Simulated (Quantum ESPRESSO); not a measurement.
## SnS: band-structure run (part 1 of 2)

System: SnS (Cmcm, 4 atoms in the cell).
Method: Kohn-Sham DFT of a periodic cell, PBE, spin-orbit coupling, PseudoDojo 0.4 FR PBE standard, no spin polarisation (Quantum ESPRESSO 7.5).

The structure derives from an entry of the Crystallography Open Database.

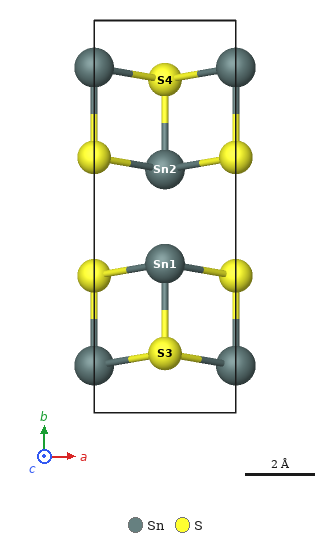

Figure 1. The input geometry (ball-and-stick view of the cell 2 times as large as that of the calculation, set on its symmetry axes, along the c axis; atoms are numbered from 1 in the order of the input). Near neighbours in the crystal (not all of them lie inside the picture): Sn has 5 S at 2.63 to 2.96 Å; S has 5 Sn at 2.63 to 2.96 Å.

## Key numbers

```json
{"quantity": "outcome", "value": "converged"}
{"quantity": "space group (tolerance 0.01 Å)", "value": "Cmcm (63)"}
{"quantity": "electrons treated", "value": "40"}
{"quantity": "free energy", "value": "−4889.1453 eV"}
{"quantity": "Fermi energy of the self-consistent step", "value": "8.392 eV"}
{"quantity": "gap on the k-point mesh", "value": "0.97 eV"}
{"quantity": "gap on the band path", "value": "0.62 eV"}
{"quantity": "pressure", "value": "−1.28 GPa"}
{"quantity": "largest force (length of the vector)", "value": "0.392 eV/Å"}
{"quantity": "hardware", "value": "1 thread of Arm Neoverse V2, 24 GiB of memory available, shared host"}
{"quantity": "wall time", "value": "17 min"}
{"quantity": "peak memory", "value": "0.82 GiB"}
```

## Input
```
&CONTROL
  calculation = 'scf'
  prefix = 'pwscf'
  outdir = './tmp'
  pseudo_dir = './pseudo'
  tprnfor = .true.
  tstress = .true.
  disk_io = 'low'
/
&SYSTEM
  ibrav = 0
  nat = 4
  ntyp = 2
  ecutwfc = 72
  nbnd = 56
  occupations = 'smearing'
  smearing = 'fd'
  degauss = 0.00367493
  noncolin = .true.
  lspinorb = .true.
/
&ELECTRONS
  conv_thr = 8d-10
  electron_maxstep = 120
  mixing_beta = 0.5
/
ATOMIC_SPECIES
Sn   118.7100 Sn.upf
S     32.0600 S.upf
CELL_PARAMETERS bohr
   3.9192919825  -10.8470279554    0.0000000000
   3.9192919825   10.8470279554    0.0000000000
   0.0000000000    0.0000000000    7.8933860226
ATOMIC_POSITIONS bohr
Sn     3.9192919825    8.2437412461    5.9200395169
Sn     3.9192919825   -8.2437412461    1.9733465056
S      3.9192919825    3.2758024425    5.9200395169
S      3.9192919825   -3.2758024425    1.9733465056
K_POINTS automatic
5 5 5 0 0 0
```

## File bands.in
```
&CONTROL
  calculation = 'bands'
  prefix = 'pwscf'
  outdir = './tmp'
  pseudo_dir = './pseudo'
  disk_io = 'low'
  verbosity = 'high'
/
&SYSTEM
  ibrav = 0
  nat = 4
  ntyp = 2
  ecutwfc = 72
  nbnd = 56
  occupations = 'smearing'
  smearing = 'fd'
  degauss = 0.00367493
  noncolin = .true.
  lspinorb = .true.
/
&ELECTRONS
  conv_thr = 1d-08
  electron_maxstep = 120
  mixing_beta = 0.5
  diago_full_acc = .true.
/
ATOMIC_SPECIES
Sn   118.7100 Sn.upf
S     32.0600 S.upf
CELL_PARAMETERS bohr
   3.9192919825  -10.8470279554    0.0000000000
   3.9192919825   10.8470279554    0.0000000000
   0.0000000000    0.0000000000    7.8933860226
ATOMIC_POSITIONS bohr
Sn     3.9192919825    8.2437412461    5.9200395169
Sn     3.9192919825   -8.2437412461    1.9733465056
S      3.9192919825    3.2758024425    5.9200395169
S      3.9192919825   -3.2758024425    1.9733465056
K_POINTS crystal
60
 0.0000000000  0.0000000000  0.0000000000 1
 0.0471064610  0.0471064610  0.0000000000 1
 0.0942129219  0.0942129219  0.0000000000 1
 0.1413193829  0.1413193829  0.0000000000 1
 0.1884258439  0.1884258439  0.0000000000 1
 0.2355323048  0.2355323048  0.0000000000 1
 0.2826387658  0.2826387658  0.0000000000 1
 0.0000000000  0.5000000000  0.0000000000 1
 0.0000000000  0.5000000000  0.1000000000 1
 0.0000000000  0.5000000000  0.2000000000 1
 0.0000000000  0.5000000000  0.3000000000 1
 0.0000000000  0.5000000000  0.4000000000 1
 0.0000000000  0.5000000000  0.5000000000 1
 0.2826387658  0.2826387658  0.5000000000 1
 0.2355323048  0.2355323048  0.5000000000 1
 0.1884258439  0.1884258439  0.5000000000 1
 0.1413193829  0.1413193829  0.5000000000 1
 0.0942129219  0.0942129219  0.5000000000 1
 0.0471064610  0.0471064610  0.5000000000 1
 0.0000000000  0.0000000000  0.5000000000 1
 0.0000000000  0.0000000000  0.4166666667 1
 0.0000000000  0.0000000000  0.3333333333 1
 0.0000000000  0.0000000000  0.2500000000 1
 0.0000000000  0.0000000000  0.1666666667 1
 0.0000000000  0.0000000000  0.0833333333 1
 0.0000000000  0.0000000000  0.0000000000 1
-0.1250000000  0.1250000000  0.0000000000 1
-0.2500000000  0.2500000000  0.0000000000 1
-0.3750000000  0.3750000000  0.0000000000 1
-0.5000000000  0.5000000000  0.0000000000 1
-0.4565277532  0.5434722468  0.0000000000 1
-0.4130555063  0.5869444937  0.0000000000 1
-0.3695832595  0.6304167405  0.0000000000 1
-0.3261110126  0.6738889874  0.0000000000 1
-0.2826387658  0.7173612342  0.0000000000 1
-0.2826387658  0.7173612342  0.0833333333 1
-0.2826387658  0.7173612342  0.1666666667 1
-0.2826387658  0.7173612342  0.2500000000 1
-0.2826387658  0.7173612342  0.3333333333 1
-0.2826387658  0.7173612342  0.4166666667 1
-0.2826387658  0.7173612342  0.5000000000 1
-0.3188656382  0.6811343618  0.5000000000 1
-0.3550925105  0.6449074895  0.5000000000 1
-0.3913193829  0.6086806171  0.5000000000 1
-0.4275462553  0.5724537447  0.5000000000 1
-0.4637731276  0.5362268724  0.5000000000 1
-0.5000000000  0.5000000000  0.5000000000 1
-0.5000000000  0.5000000000  0.4285714286 1
-0.5000000000  0.5000000000  0.3571428571 1
-0.5000000000  0.5000000000  0.2857142857 1
-0.5000000000  0.5000000000  0.2142857143 1
-0.5000000000  0.5000000000  0.1428571429 1
-0.5000000000  0.5000000000  0.0714285714 1
-0.5000000000  0.5000000000  0.0000000000 1
 0.0000000000  0.0000000000  0.5000000000 1
-0.1000000000  0.1000000000  0.5000000000 1
-0.2000000000  0.2000000000  0.5000000000 1
-0.3000000000  0.3000000000  0.5000000000 1
-0.4000000000  0.4000000000  0.5000000000 1
-0.5000000000  0.5000000000  0.5000000000 1
```

Launched with:
```bash
OMP_NUM_THREADS=1 pw.x -in pw.in > pw.out
OMP_NUM_THREADS=1 pw.x -in bands.in > bands.out
```

## The program's output
```
This program is part of the open-source Quantum ESPRESSO suite
     for quantum simulation of materials; please cite
         "P. Giannozzi et al., J. Phys.:Condens. Matter 21 395502 (2009);
         "P. Giannozzi et al., J. Phys.:Condens. Matter 29 465901 (2017);
         "P. Giannozzi et al., J. Chem. Phys. 152 154105 (2020);
          URL
     in publications or presentations arising from this work. More details at

     Message from routine setup:
     using ibrav=0 with symmetry is DISCOURAGED, use correct ibrav instead

     G-vector sticks info
     --------------------
     sticks:   dense  smooth     PW     G-vecs:    dense   smooth      PW
     Sum        1955    1955    573                55369    55369    8875

     Using Slab Decomposition

     bravais-lattice index     =            0
     lattice parameter (alat)  =      11.5334  a.u.
     unit-cell volume          =     671.1378 (a.u.)^3
     number of atoms/cell      =            4
     number of atomic types    =            2
     number of electrons       =        40.00
     number of Kohn-Sham states=           56
     kinetic-energy cutoff     =      72.0000  Ry
     charge density cutoff     =     288.0000  Ry
     scf convergence threshold =      8.0E-10
     mixing beta               =       0.5000
     number of iterations used =            8  plain     mixing
     Exchange-correlation= PBE
                           (   1   4   3   4   0   0   0)
     Non magnetic calculation with spin-orbit

     celldm(1)=  11.533380  celldm(2)=   0.000000  celldm(3)=   0.000000
     celldm(4)=   0.000000  celldm(5)=   0.000000  celldm(6)=   0.000000

     crystal axes: (cart. coord. in units of alat)
               a(1) = (   0.339822  -0.940490   0.000000 )
               a(2) = (   0.339822   0.940490   0.000000 )
               a(3) = (   0.000000   0.000000   0.684395 )

     reciprocal axes: (cart. coord. in units 2 pi/alat)
               b(1) = (  1.471360 -0.531638  0.000000 )
               b(2) = (  1.471360  0.531638 -0.000000 )
               b(3) = ( -0.000000  0.000000  1.461145 )

     PseudoPot. # 1 for Sn read from file:
     Sn.upf
     Pseudo is Norm-conserving + core correction, Zval = 14.0
     Generated using ONCVPSP code by D. R. Hamann
     Using radial grid of 1668 points, 10 beta functions with:
                l(1) =   0
                l(2) =   0
                l(3) =   1
                l(4) =   1
                l(5) =   1
                l(6) =   1
                l(7) =   2
                l(8) =   2
                l(9) =   2
               l(10) =   2

     PseudoPot. # 2 for S  read from file:
     S.upf
     Pseudo is Norm-conserving + core correction, Zval =  6.0
     Generated using ONCVPSP code by D. R. Hamann
     Using radial grid of 1146 points, 10 beta functions with:
                l(1) =   0
                l(2) =   0
                l(3) =   1
                l(4) =   1
                l(5) =   1
                l(6) =   1
                l(7) =   2
                l(8) =   2
                l(9) =   2
               l(10) =   2

     atomic species   valence    mass     pseudopotential
     Sn               14.00   118.71000     Sn( 1.00)
     S                 6.00    32.06000     S ( 1.00)

      8 Sym. Ops., with inversion, found ( 4 have fractional translation)

   Cartesian axes

     site n.     atom                  positions (alat units)
         1        Sn     tau(   1) = (   0.3398216   0.7147723   0.5132961  )
         2        Sn     tau(   2) = (   0.3398216  -0.7147723   0.1710987  )
         3        S      tau(   3) = (   0.3398216   0.2840280   0.5132961  )
         4        S      tau(   4) = (   0.3398216  -0.2840280   0.1710987  )

     number of k points=    27  Fermi-Dirac smearing, width (Ry)=  0.0037
                       cart. coord. in units 2pi/alat
        k(    1) = (   0.0000000   0.0000000   0.0000000), wk =   0.0080000
        k(    2) = (   0.0000000   0.0000000   0.2922290), wk =   0.0160000
        k(    3) = (   0.0000000   0.0000000   0.5844579), wk =   0.0160000
        k(    4) = (   0.2942720   0.1063276   0.0000000), wk =   0.0320000
        k(    5) = (   0.2942720   0.1063276   0.2922290), wk =   0.0640000
        k(    6) = (   0.2942720   0.1063276   0.5844579), wk =   0.0640000
        k(    7) = (   0.5885441   0.2126551   0.0000000), wk =   0.0320000
        k(    8) = (   0.5885441   0.2126551   0.2922290), wk =   0.0640000
        k(    9) = (   0.5885441   0.2126551   0.5844579), wk =   0.0640000
        k(   10) = (   0.5885441   0.0000000   0.0000000), wk =   0.0160000
        k(   11) = (   0.5885441   0.0000000   0.2922290), wk =   0.0320000
        k(   12) = (   0.5885441   0.0000000   0.5844579), wk =   0.0320000
        k(   13) = (   0.8828161   0.1063276   0.0000000), wk =   0.0320000
        k(   14) = (   0.8828161   0.1063276   0.2922290), wk =   0.0640000
        k(   15) = (   0.8828161   0.1063276   0.5844579), wk =   0.0640000
        k(   16) = (  -0.2942720  -0.3189827   0.0000000), wk =   0.0320000
        k(   17) = (  -0.2942720  -0.3189827   0.2922290), wk =   0.0640000
        k(   18) = (  -0.2942720  -0.3189827   0.5844579), wk =   0.0640000
        k(   19) = (   0.0000000  -0.2126551   0.0000000), wk =   0.0160000
        k(   20) = (   0.0000000  -0.2126551   0.2922290), wk =   0.0320000
        k(   21) = (   0.0000000  -0.2126551   0.5844579), wk =   0.0320000
        k(   22) = (   1.1770882   0.0000000   0.0000000), wk =   0.0160000
        k(   23) = (   1.1770882   0.0000000   0.2922290), wk =   0.0320000
        k(   24) = (   1.1770882   0.0000000   0.5844579), wk =   0.0320000
        k(   25) = (   0.0000000  -0.4253103   0.0000000), wk =   0.0160000
        k(   26) = (   0.0000000  -0.4253103   0.2922290), wk =   0.0320000
        k(   27) = (   0.0000000  -0.4253103   0.5844579), wk =   0.0320000

     Dense  grid:    55369 G-vectors     FFT dimensions: (  64,  64,  48)

     Initial potential from superposition of free atoms

     starting charge      39.9968, renormalised to      40.0000
     Starting wfcs are   52 randomized atomic wfcs +    4 random wfcs

     Self-consistent Calculation

     iteration #  1     ecut=    72.00 Ry     beta= 0.50
     Davidson diagonalization with overlap
     ethr =  1.00E-02,  avg # of iterations =  4.1

     Threshold (ethr) on eigenvalues was too large:
     Diagonalizing with lowered threshold

     Davidson diagonalization with overlap
     ethr =  5.22E-04,  avg # of iterations =  1.8

     total energy              =    -359.28343164 Ry
     estimated scf accuracy    <       0.20443523 Ry

     iteration #  2     ecut=    72.00 Ry     beta= 0.50
     Davidson diagonalization with overlap
     ethr =  5.11E-04,  avg # of iterations =  2.0

     total energy              =    -359.33669242 Ry
     estimated scf accuracy    <       0.04253880 Ry

     iteration #  3     ecut=    72.00 Ry     beta= 0.50
     Davidson diagonalization with overlap
     ethr =  1.06E-04,  avg # of iterations =  2.6

     total energy              =    -359.34503792 Ry
     estimated scf accuracy    <       0.00289863 Ry

     iteration #  4     ecut=    72.00 Ry     beta= 0.50
     Davidson diagonalization with overlap
     ethr =  7.25E-06,  avg # of iterations =  6.3

     total energy              =    -359.34548066 Ry
     estimated scf accuracy    <       0.00066447 Ry

     iteration #  5     ecut=    72.00 Ry     beta= 0.50
     Davidson diagonalization with overlap
     ethr =  1.66E-06,  avg # of iterations =  2.0

     total energy              =    -359.34554571 Ry
     estimated scf accuracy    <       0.00001014 Ry

     iteration #  6     ecut=    72.00 Ry     beta= 0.50
     Davidson diagonalization with overlap
     ethr =  2.54E-08,  avg # of iterations =  3.3

     total energy              =    -359.34554933 Ry
     estimated scf accuracy    <       0.00000261 Ry

     iteration #  7     ecut=    72.00 Ry     beta= 0.50
     Davidson diagonalization with overlap
     ethr =  6.54E-09,  avg # of iterations =  2.1

     total energy              =    -359.34554984 Ry
     estimated scf accuracy    <       0.00000103 Ry

     iteration #  8     ecut=    72.00 Ry     beta= 0.50
     Davidson diagonalization with overlap
     ethr =  2.58E-09,  avg # of iterations =  2.0

     total energy              =    -359.34555003 Ry
     estimated scf accuracy    <       0.00000001 Ry

     iteration #  9     ecut=    72.00 Ry     beta= 0.50
     Davidson diagonalization with overlap
     ethr =  3.52E-11,  avg # of iterations =  4.0

     total energy              =    -359.34555003 Ry
     estimated scf accuracy    <          4.7E-09 Ry

     iteration # 10     ecut=    72.00 Ry     beta= 0.50
     Davidson diagonalization with overlap
     ethr =  1.18E-11,  avg # of iterations =  2.0

     End of self-consistent calculation

          k = 0.0000 0.0000 0.0000 (  6931 PWs)   bands (ev):

   -13.8829 -13.8829 -13.8775 -13.8775 -13.8599 -13.8599 -13.8473 -13.8473
   -12.8520 -12.8520 -12.8514 -12.8514 -12.8375 -12.8375 -12.8234 -12.8234
   -12.8107 -12.8107 -12.7939 -12.7939  -5.3979  -5.3979  -3.7197  -3.7197
     2.1752   2.1752   2.4347   2.4347   3.5668   3.5668   4.5510   4.5510
     5.0007   5.0007   5.8223   5.8223   6.3086   6.3086   7.4752   7.4752
    11.7870  11.7870  11.9217  11.9217  12.0176  12.0176  12.4051  12.4051
    13.1145  13.1145  13.7559  13.7559  13.8463  13.8463  14.3791  14.3791

          k = 0.0000 0.0000 0.2922 (  6939 PWs)   bands (ev):

   -13.8819 -13.8819 -13.8777 -13.8777 -13.8581 -13.8581 -13.8477 -13.8477
   -12.8533 -12.8533 -12.8487 -12.8487 -12.8354 -12.8354 -12.8197 -12.8197
   -12.8118 -12.8118 -12.7973 -12.7973  -5.1888  -5.1888  -3.7609  -3.7609
     1.5312   1.5312   2.2423   2.2423   3.4087   3.4087   5.0606   5.0606
     5.2699   5.2699   6.0354   6.0354   6.7292   6.7292   7.2341   7.2341
    10.8082  10.8082  10.9845  10.9845  11.5194  11.5194  12.2787  12.2787
    12.6338  12.6338  13.0477  13.0477  13.8422  13.8422  15.4661  15.4662

          k = 0.0000 0.0000 0.5845 (  6964 PWs)   bands (ev):

   -13.8800 -13.8800 -13.8785 -13.8785 -13.8538 -13.8538 -13.8496 -13.8496
   -12.8517 -12.8517 -12.8490 -12.8490 -12.8286 -12.8286 -12.8190 -12.8190
   -12.8102 -12.8102 -12.8030 -12.8030  -4.6422  -4.6422  -4.0469  -4.0469
     1.0090   1.0090   1.4211   1.4211   3.9998   3.9998   4.9641   4.9641
     5.9145   5.9145   6.3298   6.3298   7.3543   7.3543   7.4968   7.4968
     9.5014   9.5014   9.5808   9.5808  10.0207  10.0207  10.5481  10.5481
    13.1558  13.1558  13.2744  13.2744  15.9332  15.9332  17.1541  17.1541

          k = 0.2943 0.1063 0.0000 (  6934 PWs)   bands (ev):

   -13.8821 -13.8821 -13.8774 -13.8774 -13.8593 -13.8593 -13.8465 -13.8465
   -12.8522 -12.8522 -12.8494 -12.8494 -12.8370 -12.8370 -12.8203 -12.8203
   -12.8116 -12.8116 -12.7951 -12.7951  -5.1686  -5.1686  -3.7657  -3.7657
     1.3178   1.3178   2.1939   2.1939   3.5584   3.5584   4.8767   4.8767
     5.4416   5.4416   6.4028   6.4028   6.8023   6.8023   7.4202   7.4202
    10.0593  10.0593  11.2141  11.2141  11.9395  11.9395  12.1247  12.1247
    12.6088  12.6088  13.1303  13.1303  14.2974  14.2974  15.0152  15.0161

          k = 0.2943 0.1063 0.2922 (  6922 PWs)   bands (ev):
```
